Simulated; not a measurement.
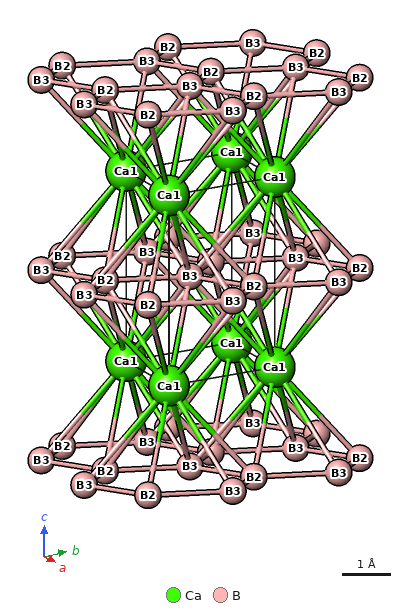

The starting point is a symmetric starting cell of CaB2. The picture is a ball-and-stick view of the cell of the calculation, seen slightly off an axis.

Computed with DFT PBEsol, scalar-relativistic, plane waves, PAW. Settings: plane-wave cutoff 420 eV; k-point mesh 15 × 15 × 10; occupations gaussian; smearing width 0.1 eV; no spin polarisation.

The variant: The cell is strained by −2.5 % along c and +3.5 % across it (volume +4.3 %), the atoms keeping their fractional coordinates. No relaxation follows. The starting cell wasn't computed here and needn't be at equilibrium, so pressure and forces aren't due to the change alone.

Input file:
```yaml
crystal:
  lattice:
    - [3.337838922, 0.0, 0.0]
    - [-1.668919461, 2.8906533002, 0.0]
    - [0.0, 0.0, 3.9637955258]
  atoms:
    - { symbol: Ca, position: [0.0, 0.0, 0.0] }
    - { symbol: B, position: [0.33333333, 0.66666667, 0.5] }
    - { symbol: B, position: [0.66666667, 0.33333333, 0.5] }
basis:
  ecutwfc: 420
kpoints:
  mp_grid: { grid: [15, 15, 10] }
hamiltonian:
  xc: pbesol
scf:
  occupations: { method: gaussian, width: 0.1 }
output:
  forces: true
  stress: true
  eigenvalues: true
```

Run as
```bash
dft run input.yaml --threads 1 --pin off --max-ram 1331MiB --backend cpu --events-out ev --progress --plain --runs-dir out
```

Question: What does the calculation give for the changed structure?

Answer: The pressure is −8.1 GPa (not all of it need come from the change, since the unchanged cell can be under pressure at this level too). The principal stresses (compression positive) are 1.0 GPa along c and −12.7 GPa across it. All forces vanish by symmetry. Among the bonded contacts that change: B–B 1.863 → 1.927 Å, B–Ca 2.758 → 2.764 Å. The space group stays P6/mmm (No. 191).

The changed structure in the same view:

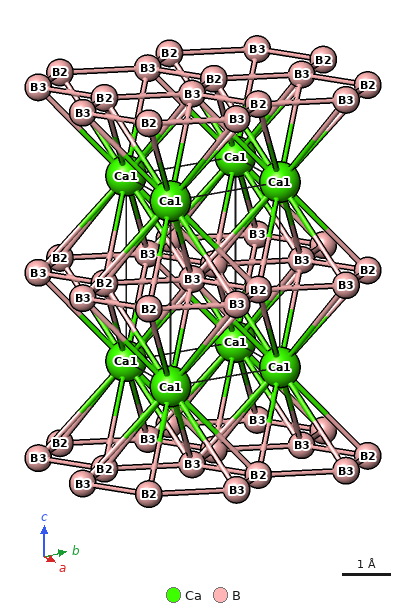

The PBEsol single point behind this (3 atoms in its input) needed 10 s on one thread (processor not recorded). The program was a development build.
